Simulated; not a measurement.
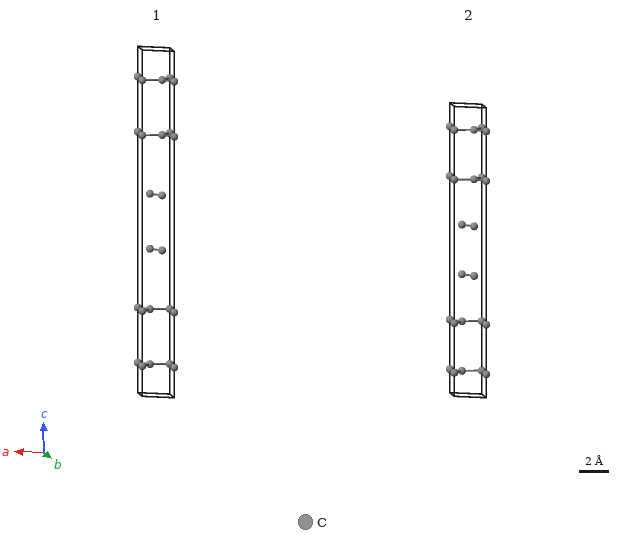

Two geometries of solid C (set up in R-3m), drawn at one scale. One is the start of a relaxation, the other its converged end. Style: ball-and-stick. Shown: the conventional cell (3 times the calculation's cell), from a free direction. Lengths and directions refer to the drawn axes.

Computed with DFT PBE+D3(BJ), scalar-relativistic, plane waves, PAW. Set-up: plane-wave cutoff 420 eV; k-point mesh 18 × 18 × 18; occupations gaussian; smearing width 0.01 eV; no spin polarisation; cell and atoms relaxed; force threshold 0.01 eV/Å; at most 80 steps.

Question: Which geometry has the lower energy?

Answer: Structure 2 is the relaxed one. The energy falls by 15.3 meV per atom in 9 accepted moves (13 points after the start). The largest force component goes from 0.0039 to 0.00091 eV/Å. The pressure goes from −0.76 to −0.02 GPa. The line search rejected the trial step at point 4 of the run, counted from 0. The SCF was repeated 3 times at an unchanged geometry on a basis and grid sized afresh for the cell, which shifted the energy by 1.8 meV per atom at most. The largest moves relative to the cell, 0.13 Å, are those of C atoms. The volume changes by −16.4 %, with a = b 2.466 → 2.465 Å (−0.1 %), c 24.848 → 20.797 Å (−16.3 %). The space group stays R-3m (No. 166). Cost: 6.1 min on 2 threads of Intel(R) Xeon(R) Processor @ 2.50GHz (Skylake/Cascade Lake), on a shared host, peak memory 0.62 GiB.
